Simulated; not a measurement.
System: BaPbO$_{3}$.

Space group C2/m; the calculation finds a residual pressure of about 7 GPa at this fixed cell. Spin-orbit coupling, left out here, splits and shifts the levels of such heavy elements, by tenths of an eV up to several eV.

```xyz
20
Lattice="8.5311 0.0000 0.0000 0.0000 8.4808 0.0000 -4.2246 0.0000 4.2772" Properties=species:S:1:pos:R:3 pbc="T T T"
Ba   -2.1014    4.2404    4.2592
Ba    2.1642    0.0000    4.2592
Ba    2.1423    0.0000    0.0180
Ba    6.4079    4.2404    0.0180
Pb    0.0205    2.1202    2.1386
Pb    4.2860    6.3606    2.1386
Pb    0.0205    6.3606    2.1386
Pb    4.2860    2.1202    2.1386
O     0.0000    2.3449    0.0000
O     4.2655    6.5853    0.0000
O     0.0000    6.1359    0.0000
O     4.2655    1.8955    0.0000
O     0.2888    4.2404    2.3627
O     4.5543    0.0000    2.3627
O    -0.2478    0.0000    1.9145
O     4.0177    4.2404    1.9145
O    -2.1123    6.0638    2.1386
O     2.1532    1.8234    2.1386
O    -2.1123    2.4170    2.1386
O     2.1532    6.6574    2.1386
```

Computed with an electronic-structure code, DFT PBE, scalar-relativistic, plane waves, PAW.

**What makes up the frontier states of this crystal?**

The top of the valence band: O 2p (over 95 %) by Löwdin projection on a minimal orbital set; in space O about 90 %, Ba little and Pb little.
The bottom of the conduction band: O 2p (65 %) and Pb 6s (25 %) by Löwdin projection on a minimal orbital set; in space O about 75 %, Pb about 20 % and Ba little.

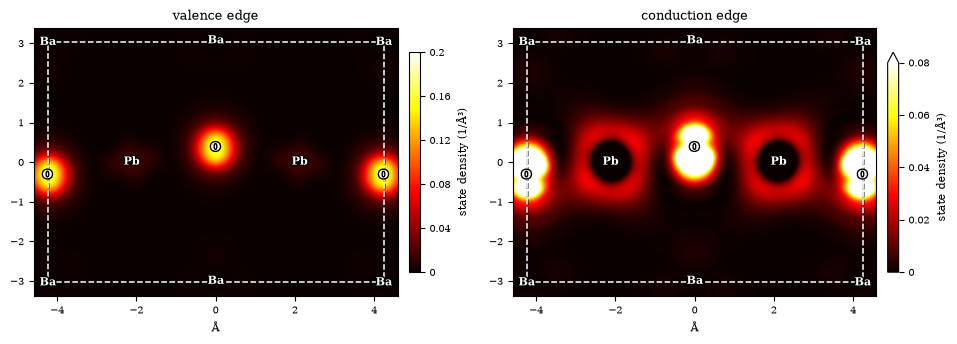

Computed densities of these states (windows −0.6 to 0.0 eV and +0.1 to +0.8 eV about the valence-band maximum) on the (101̄) plane of the conventional cell.

Core electrons are frozen (PAW), so the fields are smoothed inside the atomic spheres.

The run took 39 s on 2 threads of Arm Neoverse N1, on a shared host, peak memory 0.7 GiB.
